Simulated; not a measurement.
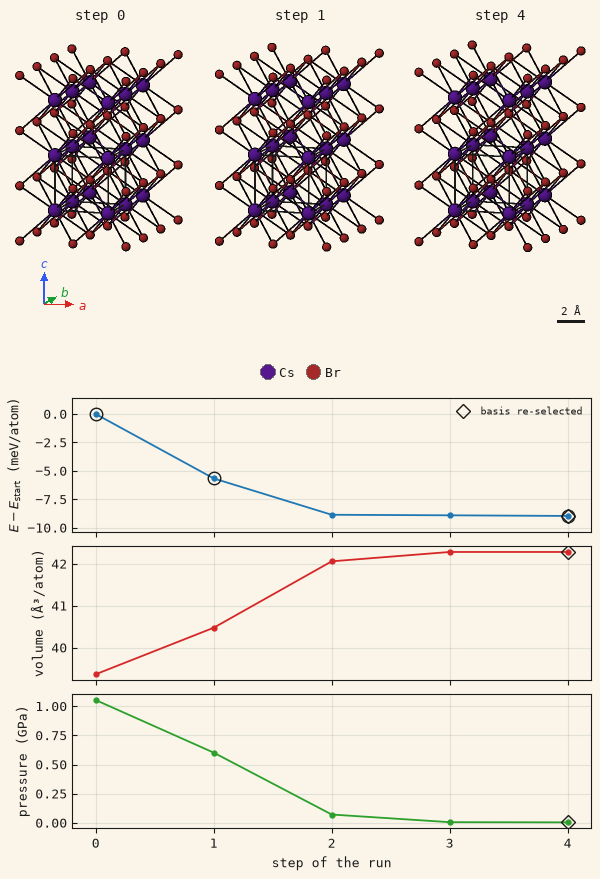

Frames of a relaxation of crystalline CsBr (set up in Pm-3m), marked on the history of the run. A ball-and-stick model of the cell of the calculation, repeated 1 × 2 × 2 with one cell outlined, seen slightly off an axis.

Computed with DFT PBE, scalar-relativistic, plane waves, PAW. Settings: plane-wave cutoff 420 eV; k-point mesh 6 × 6 × 6; occupations gaussian; smearing width 0.02 eV; no spin polarisation; cell and atoms relaxed; force threshold 0.005 eV/Å; at most 80 steps.

### Describe the path.

The atoms keep their places relative to the cell (all moves are under 0.005 Å). The volume changes by +7.4 %, with a = b = c 4.286 → 4.389 Å (+2.4 %). Among the contacts that change: Br–Cs 3.712 → 3.801 Å. The space group stays Pm-3m (No. 221). Over 3 accepted moves (4 points after the start) the energy falls by 9.0 meV per atom. All forces vanish by symmetry, so only the cell relaxes. The pressure goes from 1.05 to 0.00 GPa. The SCF was repeated once at an unchanged geometry on a basis and grid sized afresh for the cell, which shifted the energy by 0.1 meV per atom at most. Energy changes below include the shifts from bases selected anew. From step 0 to 1: volume +2.8 %, energy −5.7 meV per atom. From step 1 to 4: volume +4.5 %, energy −3.3 meV per atom.

```csv
step,"E − E(0), meV/atom","pressure, GPa","volume, Å³/atom",note
0,0.00,1.05,39.366,
1,-5.66,0.60,40.476,
2,-8.85,0.07,42.059,
3,-8.90,0.01,42.282,
4,-8.96,0.00,42.282,"same geometry, new basis"
```

Timing: a run of the PBE cell relaxation behind this (2 atoms in its input) took 8.3 s (wall time) on one thread of Arm Neoverse V1. The command was `dft run input.yaml --threads 1 --pin off --max-ram 2560MiB --backend cpu --events-out ev --progress --plain --runs-dir out`. The host was shared, so the time is rough. The program was a development build.
